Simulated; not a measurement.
**Geometry relaxation, with input and output: HgSe**

HgSe (F-43m, 2 atoms in the cell), set up with DFT, scan0x, plane waves, PAW.

The structure derives from an entry of the Crystallography Open Database.

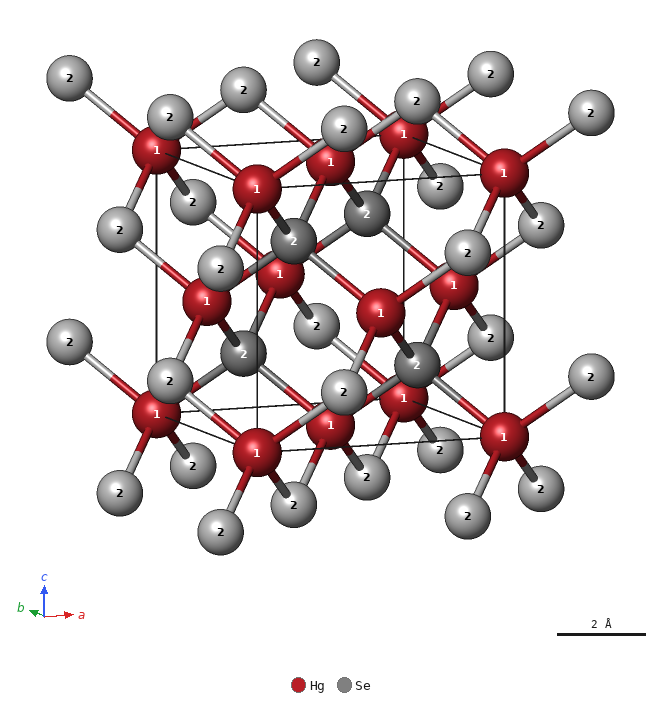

The structure as given in the input (ball-and-stick view of the cell 4 times as large as that of the calculation, set on its symmetry axes, seen slightly off an axis; neighbours outside the cell are drawn fainter; atoms are numbered from 1 in the order of the input).

**The input**
```yaml
crystal:
  lattice:
    - [0.0, 3.0518486612, 3.0518486612]
    - [3.0518486612, 0.0, 3.0518486612]
    - [3.0518486612, 3.0518486612, 0.0]
  atoms:
    - { symbol: Hg, position: [0.0, 0.0, 0.0] }
    - { symbol: Se, position: [0.25, 0.25, 0.25] }
basis:
  ecutwfc: 420
kpoints:
  mp_grid: { grid: [12, 12, 12] }
hamiltonian:
  xc: scan0x
scf:
  occupations: { method: gaussian, width: 0.1 }
  max_iter: 60
output:
  forces: true
  eigenvalues: true
  stress: true
relax:
  adjacent_minimum: "off"
  f_tol: 0.005
  max_steps: 80
  cell: { stress_tol: 0.05 }
```

Hardware: 2 threads of AMD EPYC (Zen 5), 192 GiB of memory available, shared host.

Command:
```bash
dft run input.yaml --threads 2 --pin off --max-ram 5120MiB --backend cpu --events-out ev --progress --plain --runs-dir out
```

**Log**
```
Error: YAML parse error: error: line 14 column 7: hamiltonian.xc: unknown variant `scan0x`, expected one of `lda`, `lda-pw`, `pw92`, `pbe`, `pbesol`, `rpbe`, `revpbe`, `blyp`, `pbe0`, `revpbe0`, `b3lyp`, `b3lyp5`, `hse06`, `wpbeh`, `hiss`, `lc_wpbe`, `cam_b3lyp`, `hf`, `r2scan`, `r2scanh`, `r2scan0`, `r2scan50`
  --> <input>:14:7
   |
12 |   mp_grid: { grid: [12, 12, 12] }
13 | hamiltonian:
14 |   xc: scan0x
   |       ^ hamiltonian.xc: unknown variant `scan0x`, expected one of `lda`, `lda-pw`, `pw92`, `pbe`, `pbesol`, `rpbe`, `revpbe`, `blyp`, `pbe0`, `revpbe0`, `b3lyp`, `b3lyp5`, `hse06`, `wpbeh`, `hiss`, `lc_wpbe`, `cam_b3lyp`, `hf`, `r2scan`, `r2scanh`, `r2scan0`, `r2scan50`
15 | scf:
16 |   occupations: { method: gaussian, width: 0.1 }
   |
```

**Outcome**

```json
{"quantity": "outcome", "value": "refused by the program"}
{"quantity": "space group (tolerance 0.01 Å)", "value": "F-43m (216)"}
```

**Diagnosis**

The input was spoiled on purpose: an unknown functional (`hamiltonian.xc`). The program refused the input: “YAML parse error: error: line 14 column 7: hamiltonian.xc: unknown variant `scan0x`, expected one of `lda`, `lda-pw`, `pw92`, `pbe`, `pbesol`, `rpbe`, `revpbe`, `blyp`, `pbe0`, `revpbe0`, `b3lyp`, `b3lyp5`, `hse06`, `wpbeh`, `hiss`, `lc_wpbe`, `cam_b3lyp`, `hf`, `r2scan`, `r2scanh`, `r2scan0`, `r2scan50` …”

Time and hardware: the run behind this (2 atoms in its input) lasted 0.02 s of wall time on 2 threads of AMD EPYC 9R45 (Zen 5). The machine was shared with other jobs. The program was a development build.
